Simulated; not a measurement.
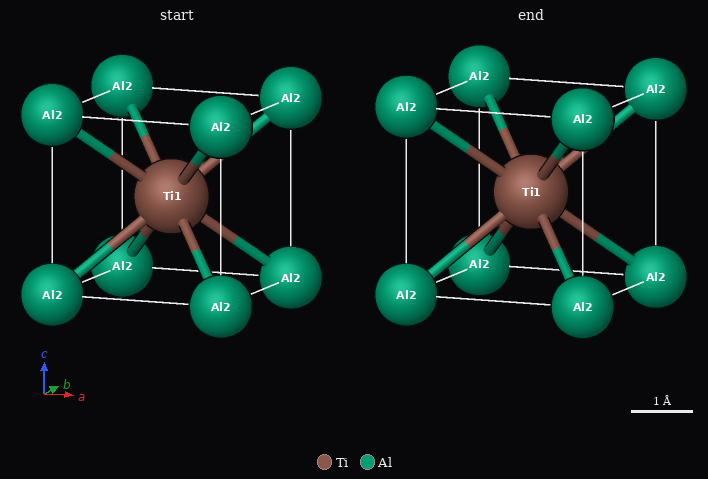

The structure of crystalline TiAl (set up in Pm-3m) (coarse preliminary run) before (left) and after (right) a relaxation, at one scale.

The picture is a ball-and-stick view of the cell of the calculation, seen slightly off an axis.

The calculation used an electronic-structure code, DFT PBEsol, scalar-relativistic, plane waves, PAW. (plane-wave cutoff 420 eV; k-point mesh 6 × 6 × 6; occupations gaussian; smearing width 0.1 eV; no spin polarisation; cell and atoms relaxed; force threshold 0.05 eV/Å; at most 80 steps)

> Summarise the run.

Over 1 accepted move (2 points after the start) the energy falls by 0.225 eV per cell of the calculation. All forces vanish by symmetry, so only the cell relaxes. The pressure goes from 20.60 to −0.12 GPa. The SCF was repeated once at an unchanged geometry on a basis and grid sized afresh for the cell, which shifted the energy by 2.4 meV per cell of the calculation at most. The atoms keep their places relative to the cell (all moves are under 0.005 Å). The drawn cell changes as follows: a = b = c 3.018 → 3.155 Å (+4.6 %); the volume changes by +14.3 %. Among the contacts that change: Ti1–Ti1 3.018 → 3.155 Å, Ti1–Al2 2.614 → 2.733 Å. The space group stays Pm-3m (No. 221).

Time and hardware: a run of the PBEsol cell relaxation behind this (2 atoms in its input) took 1.3 s of wall time on 4 threads of Arm Neoverse V1, with a peak memory of 0.3 GiB. Launch command: `dft run input.yaml --threads 4 --pin off --max-ram 11264MiB --backend cpu --events-out ev --progress --plain --runs-dir out`. The host was shared with other jobs. The program was a development build.
